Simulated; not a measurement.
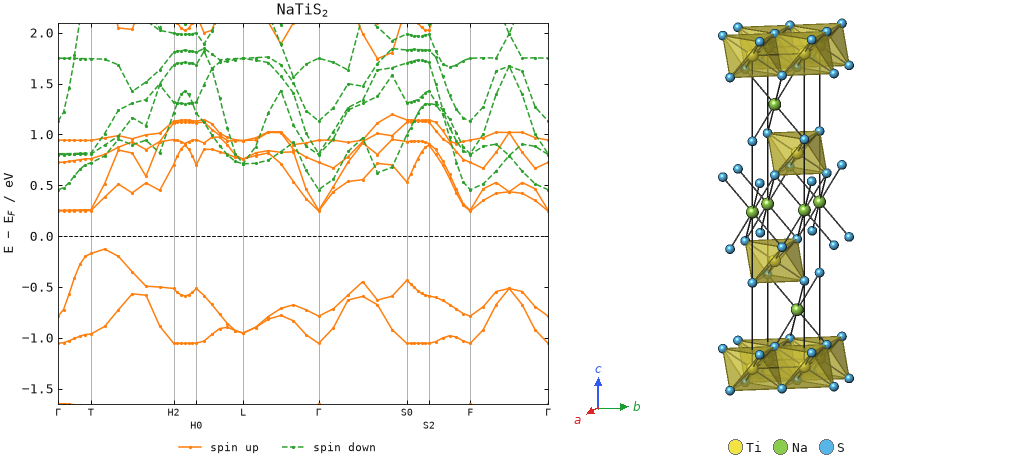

Band structure, beside the structure. Energies are counted from the Fermi level. The path runs straight from each named point to the next. The path has few k points, so lines between them are rough.

The input:

```
crystal:
  lattice:
    - [1.75864222, -1.0153586, 13.91096639]
    - [-1.75864222, 1.01534846, 6.9554832]
    - [1.75864222, 3.04605552, 0.0]
  atoms:
    - { symbol: Ti, position: [0.0, 0.0, 0.0], spin: 2.0 }
    - { symbol: Ti, position: [0.5, 0.0, 0.5], spin: 2.0 }
    - { symbol: Na, position: [0.0, 0.5, 0.5] }
    - { symbol: Na, position: [0.5, 0.5, 0.0] }
    - { symbol: S, position: [0.274, 0.274, 0.0] }
    - { symbol: S, position: [0.774, 0.274, 0.5] }
    - { symbol: S, position: [0.226, 0.726, 0.5] }
    - { symbol: S, position: [0.726, 0.726, 0.0] }
kpoints:
  mp_grid: { grid: [3, 6, 5], shift: [0, 0, 0] }
  band_path:
    path:
      - [0.0, 0.0, 0.0]
      - [1.0, 0.5, 0.0]
      - [1.3191274, 0.18087339, 0.31912665]
      - [0.68087382, -0.18087296, 0.31912664]
      - [0.50000033, 8.0e-08, 0.49999982]
      - [0.0, 0.0, 0.0]
      - [0.34043722, -0.34043637, 0.34043641]
      - [1.00000061, 2.2e-07, 0.31912664]
      - [1.00000058, 2.5e-07, -9.0e-08]
      - [0.0, 0.0, 0.0]
    npoints: 6
magnetization:
  spin_polarized: true
scf:
  occupations: { method: fermi_dirac }
  lower_state_search: "off"
  max_iter: 200
hamiltonian:
  pseudopotentials: { kind: paw }
  xc: r2scan
  hubbard:
    projectors: all-electron-ortho-atomic
    sites: [{ species: Ti, l: d, u_eff: 1.18 }]
basis:
  ecutwfc: 500
  fft_grid_basis: typed
output:
  forces: true
  stress: true
  eigenvalues: true
  bader: true
  populations: true
  elf: true
  write_potential: true
  volumetric_format: npy
  dos:
    e_range: [-12, 8]
    de: 0.05
    projected: { site_lists: { Na: [Na], S: [S], Ti: [Ti] } }
checkpoint:
  read: saved_state
```

Is there a gap? Give its size, its kind and where the band edges lie.

The material is gapped. The gap along this path is 0.38 eV, from the valence-band top between T and H2 to the conduction-band bottom at Γ; the smallest direct gap, at T, is only slightly larger at 0.42 eV. The top filled level has spin up and the bottom empty one spin up.

The atoms aren't at rest in this cell (largest force 2.9 eV/Å), so the relaxed material can differ. The cell is at 10 GPa in this functional.

The run behind this (8 atoms in its input) needed 4 min on one thread (processor not recorded). The program was a development build.
